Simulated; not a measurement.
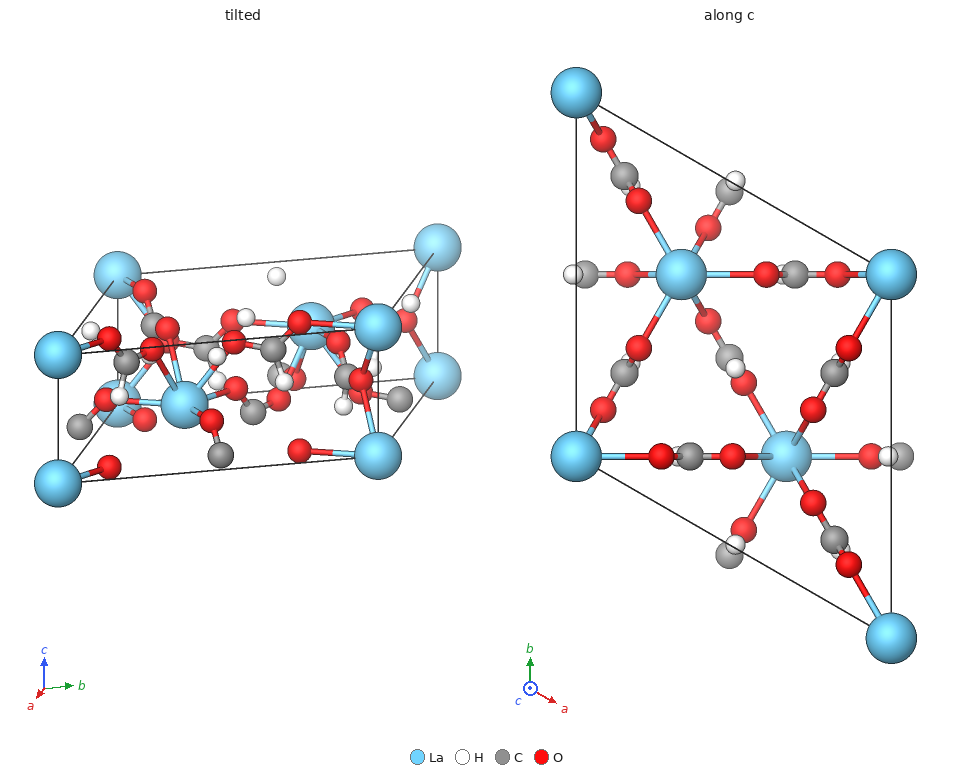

The crystal in a ball-and-stick representation, seen slightly off an axis and along the c axis. Thin lines show the conventional unit cell, with boundary atoms drawn in all their periodic places.

Connected in the drawing: C–H up to 1.37 Å, C–O up to 1.65 Å, La–O up to 3.22 Å (cut-off distances).

The composition is LaH3C3O6.

Question: What lies around H?

Answer: One C.

Question: In how many dimensions do the bonds extend?

Answer: The bonds build a three-dimensional framework.

Its origin is a structure listed in the Materials Project. Earlier steps of the study may have refined or changed the cell and positions. It was the input of a calculation with the program.

Run time: the run behind this (13 atoms in its input) took 46 s (wall time) on one NVIDIA H100 GPU, with 2 threads of AMD EPYC 7R13 (Zen 3). The host was shared, and the program was a development build.
